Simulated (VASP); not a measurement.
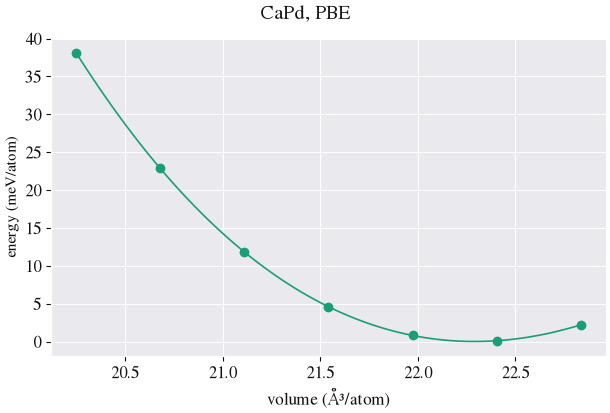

The figure shows the energy against volume for CaPd, space group Pm-3m (No. 221).

The given structure:
```yaml
crystal:
  lattice:
    - [3.50569, 0.00000, 0.00000]
    - [0.00000, 3.50569, 0.00000]
    - [0.00000, 0.00000, 3.50569]
  atoms:
    - { symbol: Pd, position: [0.50000, 0.50000, 0.50000] }
    - { symbol: Ca, position: [0.00000, 0.00000, 0.00000] }
```

Calculation (VASP 6.6.1): plane-wave DFT, no spin polarisation; energies at scaled volumes of the given cell, shape and fractions fixed, counted from the fit's minimum, third-order Birch-Murnaghan fit. Level: PBE.

- k mesh: 8×8×8
- occupations: Fermi–Dirac
- smearing width: 0.05 eV
- potentials: VASP PAW PBE potentials, recommended
- wave cutoff: 520 eV

This calculation gives: equilibrium volume 22.29 Å³/atom and bulk modulus 55.2 GPa.

Now Pd is replaced by Hg on all its sites, which gives CaHg in the same structure. The second calculation uses k mesh 7×7×7. Predict the effect.

The equilibrium volume rises from 22.29 to 27.51 Å³/atom (+23 %) and the bulk modulus falls from 55.2 to 36.8 GPa (−33 %).

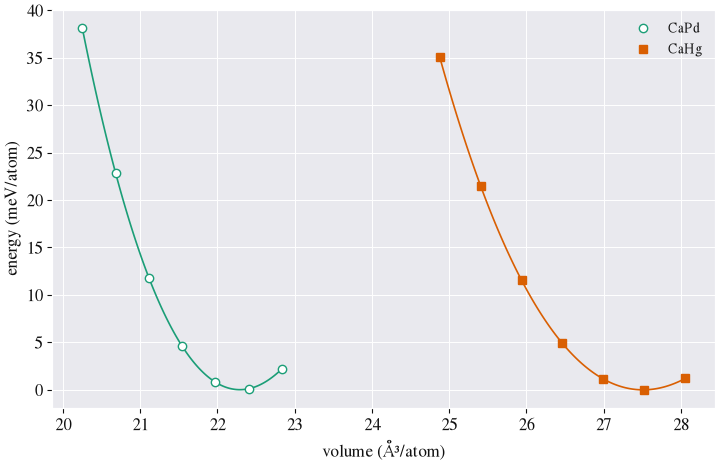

The two results together.

For CaHg, limits of the calculation: spin-orbit coupling left out, heavy elements.

V0 and the bulk modulus come from third-order Birch–Murnaghan fits.

Wall-clock times with 2 atoms in the input: PBE single point (2 runs), 9.5 to 40 s each; PBE equation of state (13 runs), 10 s to 3.7 min each. They ran on one MPI rank of AMD EPYC 7R13 (Zen 3) or Intel Xeon Platinum 8559C (Emerald Rapids). Launch command: `mpirun -np 1 vasp_std > vasp.out`. Each time covers all that its run computed. The hosts were shared with other jobs.
